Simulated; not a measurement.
InP3

```
In P
1.0
     3.69036   -2.13063   -3.23809
    -3.69036   -2.13063   -3.23809
     0.00000    4.26126   -3.23809
In P
2 6
Direct
  0.69570 0.75504 0.72538
  0.30430 0.24496 0.27462
  0.77768 0.20555 0.20371
  0.20426 0.20794 0.75846
  0.20665 0.73925 0.20849
  0.22232 0.79445 0.79629
  0.79335 0.26075 0.79151
  0.79574 0.79206 0.24154
```

Space group P-1; a point of a scan over the structure, not its minimum; not relaxed (largest force 0.5 eV/Å); PAW files of the earlier set (soft_1).

These are results of an electronic-structure code, DFT LDA, scalar-relativistic, plane waves, PAW, not measurements.

> What can the converged valence pseudo-density and electron localisation function tell about the bonding?

In–P (2.68 Å): ρ is about 0.36 e/Å³ halfway; the ELF peaks at about 0.95 in the valence shell of P, 0.9 Å from its nucleus, and is about 0.55 at the midpoint.
In–P (2.82 Å): ρ is about 0.27 e/Å³ halfway; the ELF peaks at about 0.90 in the valence shell of P, 0.9 Å from its nucleus, and drops to about 0.20 between the two atoms.

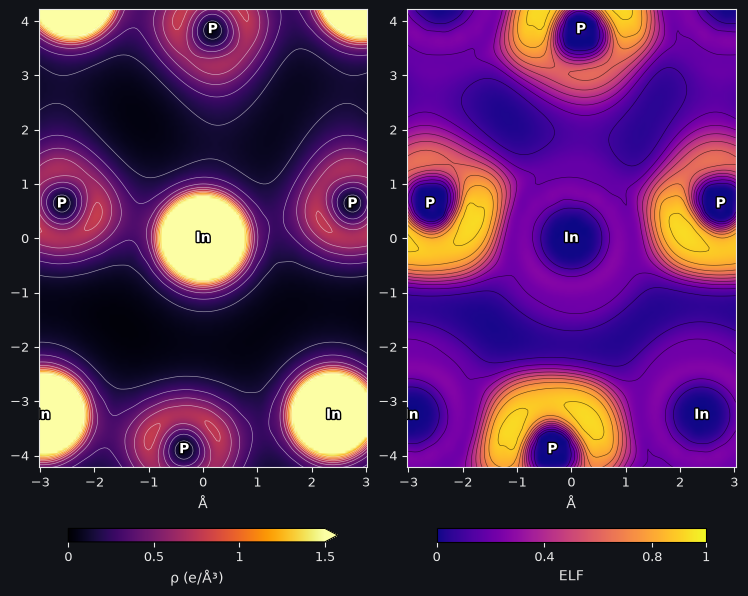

Computed valence pseudo-density and electron localisation function on the (101̄) plane of the conventional cell, in this order. 

In a PAW calculation such maps are meaningful between the atoms, not at the nuclei.

Run time: the LDA single point behind this (8 atoms in its input) took 44 s of wall time on 4 threads of Arm Neoverse V1, with a peak memory of 1.4 GiB. Launch command: `dft run input.yaml --threads 4 --pin off --max-ram 8192MiB --backend cpu --events-out ev --progress --plain --runs-dir out`. The host was shared, and the program was a development build.
